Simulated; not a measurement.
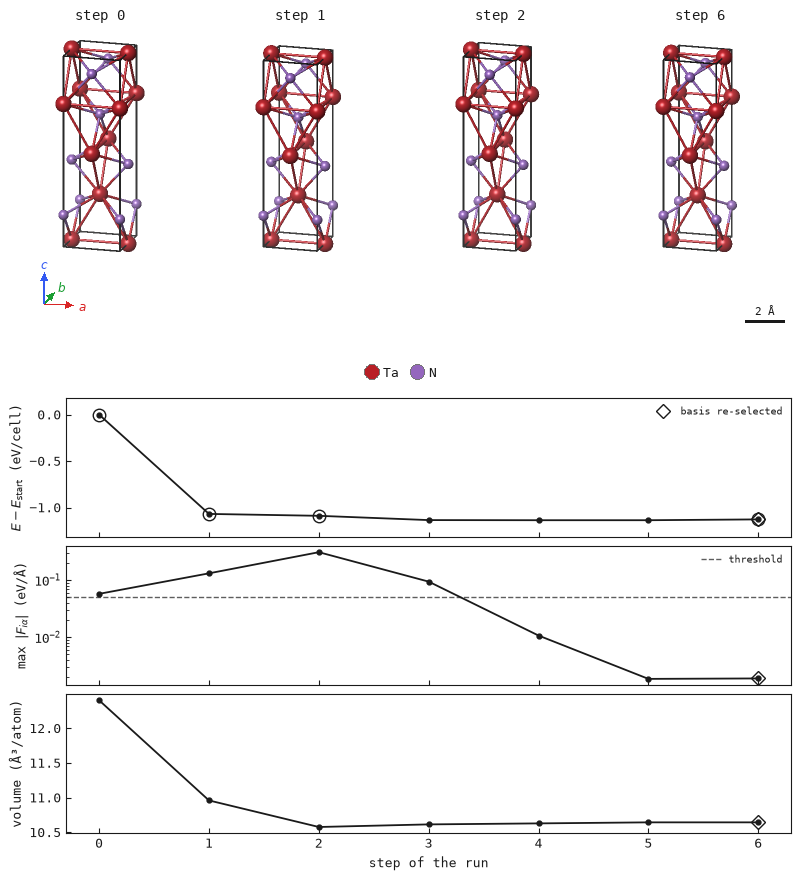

Frames of a relaxation of crystalline TaN (a generated structure, set up in I4_1md) (coarse preliminary run), marked on the history of the run. A ball-and-stick model of the conventional cell (2 times the calculation's cell), seen slightly off an axis. Lengths and directions refer to the drawn axes.

Case: As → N, Nb → Ta on all its sites, cell and atoms relaxed.

These are results of DFT PBEsol, scalar-relativistic, plane waves, PAW, not measurements.

The input:
```yaml
crystal:
  lattice:
    - [-1.5438314363, 1.5438314363, 5.203887551]
    - [1.5438314363, -1.5438314363, 5.203887551]
    - [1.5438314363, 1.5438314363, -5.203887551]
  atoms:
    - { symbol: Ta, position: [0.7487437889, 0.7487437889, 0.0] }
    - { symbol: Ta, position: [0.4987437889, -0.0012562111, 0.5] }
    - { symbol: "N", position: [0.1672562111, 0.1672562111, 0.0] }
    - { symbol: "N", position: [0.9172562111, 0.4172562111, 0.5] }
basis:
  ecutwfc: 420
kpoints:
  mp_grid: { grid: [8, 8, 8] }
hamiltonian:
  xc: pbesol
scf:
  occupations: { method: gaussian, width: 0.1 }
output:
  forces: true
  stress: true
  eigenvalues: true
relax:
  adjacent_minimum: "off"
  f_tol: 0.05
  max_steps: 60
  cell: { stress_tol: 0.5 }
```

Run as
```bash
dft run input.yaml --threads 1 --pin off --max-ram 2560MiB --backend cpu --events-out ev --progress --plain --runs-dir out
```

### What happens along the run?

No atom moves by more than 0.005 Å relative to the cell. The volume changes by −14.2 %, with a = b 3.088 → 2.889 Å (−6.4 %), c 10.408 → 10.201 Å (−2.0 %). Among the contacts that change: Ta1–Ta1 3.088 → 2.889 Å, Ta1–N3 2.342 → 2.206 Å, Ta1–Ta2 3.025 → 2.931 Å, Ta1–N4 2.337 → 2.244 Å. Bond angles that change, for instance: Ta1–N4–Ta1 82.7° → 80.2°. The space group stays I4_1md (No. 109). After 5 accepted moves (6 points after the start) the energy has fallen by 1.128 eV per cell of the calculation. Largest force component: 0.057 eV/Å at the start, 0.0019 eV/Å at the end. Pressure: −39.92 GPa at the start and −0.41 GPa at the end. The SCF was repeated once at an unchanged geometry on a basis and grid sized afresh for the cell, which shifted the energy by 8.9 meV per cell of the calculation at most. The run took 38 s on 1 thread of Intel(R) Xeon(R) Platinum 8375C CPU @ 2.90GHz (Ice Lake), with other jobs on the host, peak memory 0.43 GiB. Energy changes below include the shifts from bases selected anew. From step 0 to 1: volume −11.6 %, energy −1.069 eV per cell of the calculation. From step 1 to 2: volume −3.5 %, energy −20.3 meV per cell of the calculation. From step 2 to 6: volume +0.6 %, energy −38.6 meV per cell of the calculation.
